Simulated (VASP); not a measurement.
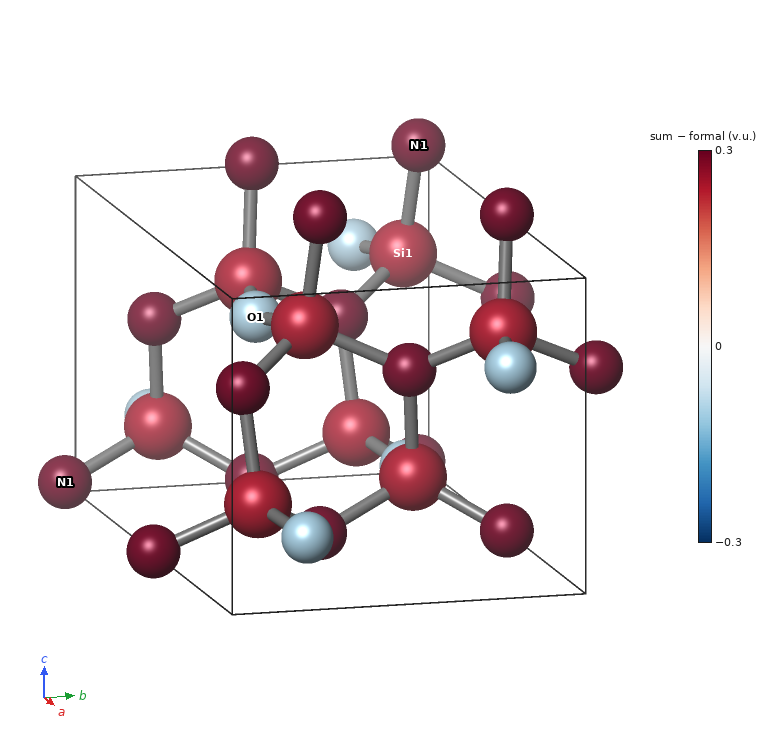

Atoms of Si$_{2}$N$_{2}$O (Cmc2_1, No. 36) coloured by their computed bond-valence sum less the size of their formal valence (view slightly off an axis).

Bond valence s = exp((R0 − d)/b), R0 fitted to published crystal structures with b = 0.37 Å; R0 in Å: Si4+–N 1.740; Si4+–O 1.620.

Source of the atomic positions: an entry of the Crystallography Open Database, as set up for an electronic-structure calculation.

```
CELL_PARAMETERS angstrom
8.86900 0.00000 0.00000
0.00000 5.49300 0.00000
0.00000 0.00000 4.84900
ATOMIC_POSITIONS crystal
Si 0.18080 0.84700 0.76900
Si 0.81920 0.15300 0.26900
Si 0.81920 0.84700 0.76900
Si 0.18080 0.15300 0.26900
O 0.50000 0.28750 0.73000
O 0.50000 0.71250 0.23000
N 0.21770 0.87360 0.12400
N 0.78230 0.12640 0.62400
N 0.78230 0.87360 0.12400
N 0.21770 0.12640 0.62400
Si 0.68080 0.34700 0.76900
Si 0.31920 0.65300 0.26900
Si 0.31920 0.34700 0.76900
Si 0.68080 0.65300 0.26900
O 0.00000 0.78750 0.73000
O 0.00000 0.21250 0.23000
N 0.71770 0.37360 0.12400
N 0.28230 0.62640 0.62400
N 0.28230 0.37360 0.12400
N 0.71770 0.62640 0.62400
```

Site labels: Si1 at 0.181, 0.847, 0.769; O1 at 0.500, 0.287, 0.730; N1 at 0.218, 0.874, 0.124.

Question: Which site departs most from its formal valence?

Answer: N1, whose sum is 3.29 against 3: it is overbonded, its bonds being short for the ion.

Question: Give the sums of all sites.

Answer:
```
site              x, y, z  formal valence  bond-valence sum  difference
 Si1  0.181, 0.847, 0.769              +4              4.25        0.25
  O1  0.500, 0.287, 0.730              −2              1.90       -0.10
  N1  0.218, 0.874, 0.124              −3              3.29        0.29
```

Question: Is the structure strained by this measure?

Answer: The global instability index (root mean square of the differences over all atoms) is 0.25 v.u.: above 0.2, which by the usual rule of thumb marks a strained structure. The cell was not relaxed for this table, and a volume that is off by a few per cent shifts all sums together.

Cost: the PBE single point behind this (10 atoms in its input) took 4.1 min of wall time on one MPI rank of Intel Xeon Platinum 8488C (Sapphire Rapids). The command was `mpirun -np 1 vasp_std > vasp.out`. The host was shared, so the time is rough.
